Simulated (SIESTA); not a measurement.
## A series of single points on SiO2

System: SiO2 (P6₄22, 9 atoms in the cell).
Method: Kohn-Sham DFT of a periodic cell, PBEsol, PseudoDojo 0.4 standard, converted to PSML, no spin polarisation (SIESTA 5.4.2).

The 7 runs differ only in the geometry, by an even scaling of the cell at fixed fractional positions. The structure derives from a Materials Project entry.

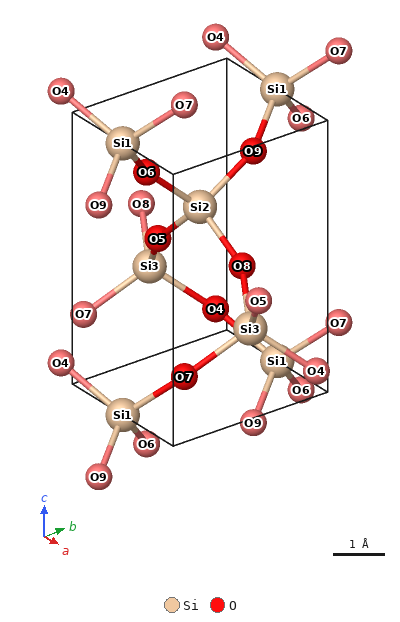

Figure 1. The structure of run 4 (ball-and-stick view of the cell of the calculation, seen slightly off an axis; neighbours outside the cell are drawn fainter; atoms are numbered from 1 in the order of the input). An atom can appear more than once, as a periodic image.

**Input of run 4**
```
SystemName                      SiO2
SystemLabel                     SiO2
NumberOfSpecies                 2
NumberOfAtoms                   9
%block ChemicalSpeciesLabel
  1  14 Si
  2   8 O
%endblock ChemicalSpeciesLabel

LatticeConstant                 1.0 Ang
%block LatticeVectors
     5.0605222284     0.0000000000     0.0000000000
    -2.5302611142     4.3825408062     0.0000000000
     0.0000000000     0.0000000000     5.5413533100
%endblock LatticeVectors
AtomicCoordinatesFormat         Fractional
%block AtomicCoordinatesAndAtomicSpecies
     0.5000000000     0.0000000000     0.0000000000  1  Si
     0.5000000000     0.5000000000     0.6666666667  1  Si
     0.0000000000     0.5000000000     0.3333333333  1  Si
     0.2086053700     0.7913946300     0.1666666667  2  O
     0.2086053700     0.4172107400     0.5000000000  2  O
     0.4172107400     0.2086053700     0.8333333333  2  O
     0.7913946300     0.2086053700     0.1666666667  2  O
     0.7913946300     0.5827892600     0.5000000000  2  O
     0.5827892600     0.7913946300     0.8333333333  2  O
%endblock AtomicCoordinatesAndAtomicSpecies

%block kgrid.MonkhorstPack
    4   0   0  0.0
    0   4   0  0.0
    0   0   4  0.0
%endblock kgrid.MonkhorstPack
XC.Functional                   GGA
XC.Authors                      PBEsol
PAO.BasisSize                   DZP
PAO.EnergyShift                 0.003 Ry
Mesh.Cutoff                     800 Ry
OccupationFunction              FD
ElectronicTemperature           0.05 eV
MaxSCFIterations                120
SCF.MustConverge                false
SCF.Mixer.Method                Pulay
SCF.Mixer.Weight                0.25
SCF.Mixer.History               8
SCF.DM.Tolerance                5.0e-05
SCF.H.Tolerance                 1.0e-03 eV
WriteForces                     true
Charge.Mulliken                 end
```

Command:
```bash
siesta SiO2.fdf > SiO2.out 2>&1
```

Run 2 differs from it as follows:
```diff
-     5.0605222284     0.0000000000     0.0000000000
-    -2.5302611142     4.3825408062     0.0000000000
-     0.0000000000     0.0000000000     5.5413533100
+     4.9921284088     0.0000000000     0.0000000000
+    -2.4960642044     4.3233100210     0.0000000000
+     0.0000000000     0.0000000000     5.4664609765
```

**Results, with one run withheld**

```tsv
run	volume per atom (Å³)	free energy per atom, from the lowest run given (meV)	pressure (GPa)	gap on the mesh (eV)
1	12.836	59.11	17.45	6.14
2	13.109	?	?	?
3	13.382	15.59	8.40	5.92
4	13.655	4.65	4.52	5.79
5	13.928	0.00	1.02	5.65
6	14.201	1.02	−2.16	5.50
7	14.474	7.24	−5.07	5.34
```

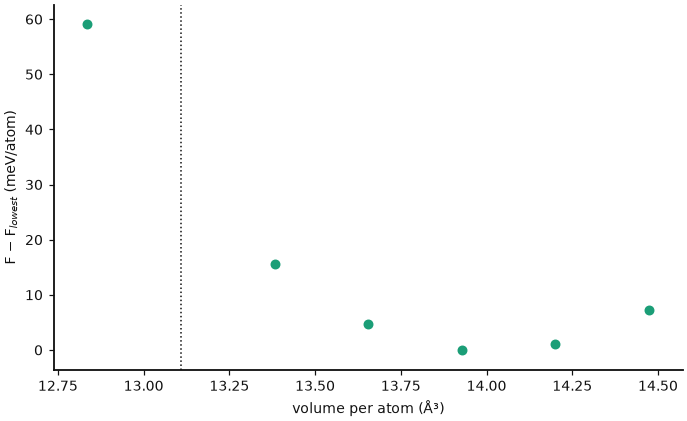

Figure 2. Free energy per atom of the runs given; the dotted line marks run 2.

Estimate the energy of run 2 from the others.

A cubic polynomial in V^(−2/3) (the Birch–Murnaghan form), fitted to the 6 runs given, misses them by at most 0.01 meV per atom. With x = V^(−2/3) − 0.17442 Å⁻², it reads F = 2.8115 + 2611.8 x + 5.5389e+05 x² + 1.5171e+05 x³ (meV per atom). At run 2 it gives 33.50 meV per atom, and the run itself gives 33.50. The slope of the fit gives a pressure −dF/dV of 12.69 GPa there, and the run prints 12.69 GPa. The fit has its minimum at 14.011 Å³ per atom, where V d²F/dV² gives 166 GPa. Cell shape and fractional positions are held, so this is the stiffness under even scaling; the relaxed bulk modulus wasn't computed. The gap on the mesh goes, without turning, from 6.14 eV in run 1 to 5.34 eV in run 7; run 2 has 6.04 eV. These are gaps of this functional on this mesh, which can miss the band edges; they aren't the measured gap.

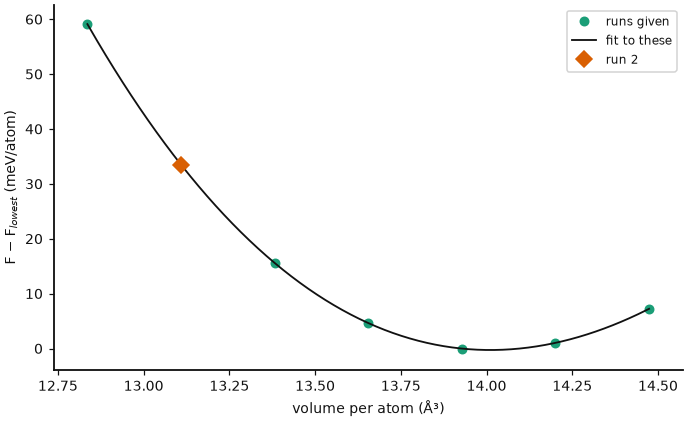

Figure 3. The fit and the withheld run.

**Some lines of the output (run 2)**
```
[...]
outcell: Cell volume (Ang**3)        :    117.9800
stepf: Fermi-Dirac step function
siesta: Etot    =     -3035.266695
siesta: FreeEng =     -3035.266695
        iscf     Eharris(eV)        E_KS(eV)     FreeEng(eV)     dDmax    Ef(eV) dHmax(eV)
siesta: E_KS(eV) =            -3045.1244
siesta: E_KS - E_eggbox =     -3045.1244
siesta: Etot    =     -3045.124401
siesta: FreeEng =     -3045.124401
siesta:         Fermi =      -5.356868
siesta: Cell volume =        117.979997 Ang**3
    Orbital volume contribution        =           5.080485 eV
```

Notes: Points of doubt noted for this run: mulliken charges of long orbitals. With a small basis of atomic orbitals these values can differ much from converged plane-wave results.

Cost: 7 timed runs behind this (PBEsol single point; inputs of 9 atoms) took 79 to 95 s of wall time each (median 89 s), on one thread of Arm Neoverse V2. The hosts were shared with other jobs, which can slow a run.
